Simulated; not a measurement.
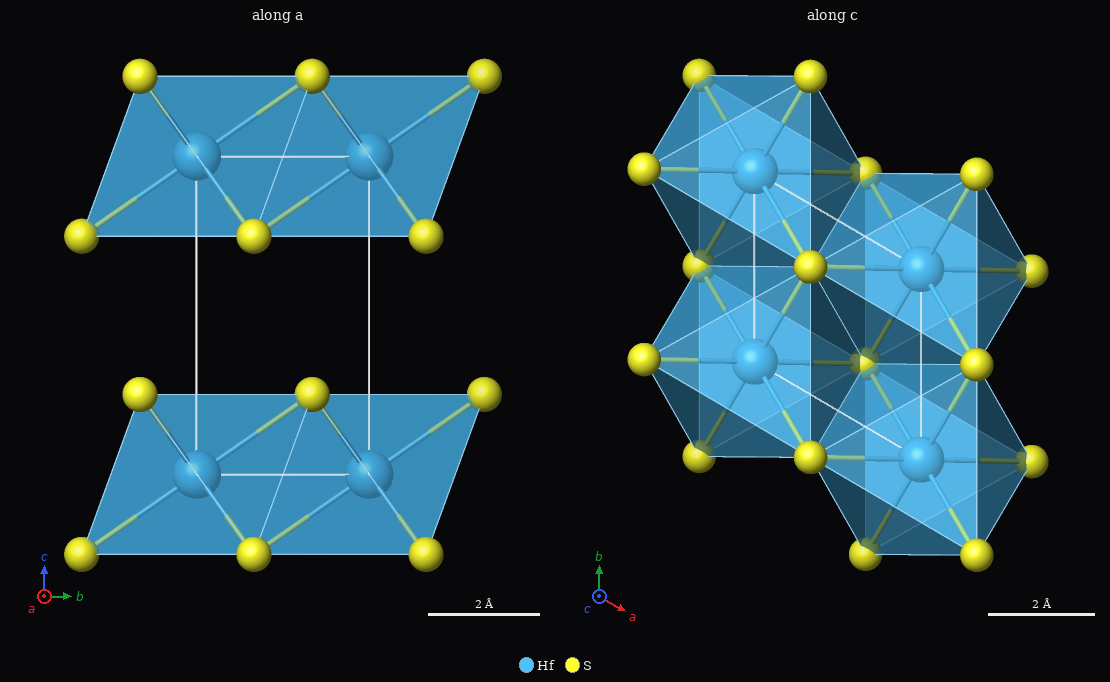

Structure drawing (polyhedral), viewed along the a axis and along the c axis. The wireframe shows the unit cell. Some atoms of the next cells are drawn as well.

HfS2, a = 3.66 Å, b = 3.61 Å, c = 5.75 Å, α = 90.00°, β = 90.00°, γ = 120.46°.

All computed values are from the program, DFT PBE+D3(BJ), scalar-relativistic, plane waves, PAW. Settings: a cutoff energy of 420 eV, a 9×9×6 sampling of the Brillouin zone, Gaussian smearing of 0.02 eV, no spin polarisation.

> Predict the gap.

A semiconductor at this level, with a gap of 0.87 eV.

> What is the computed pressure?

The computed pressure is -0.7 GPa (stretched: it would shrink). The stress isn't hydrostatic: its largest component is 2.0 GPa in size.

The model was built from a structure listed in the Materials Project. Later steps of the study changed the cell or its atoms. It went into a calculation with the program.

The run behind this (3 atoms in its input, 3 SCF iterations) took 65 s of wall time on one thread (processor not recorded). Command: `dft run input.yaml --threads 1 --pin off --max-ram 1331MiB --backend cpu --events-out ev --progress --plain --runs-dir out`. The program was a development build.
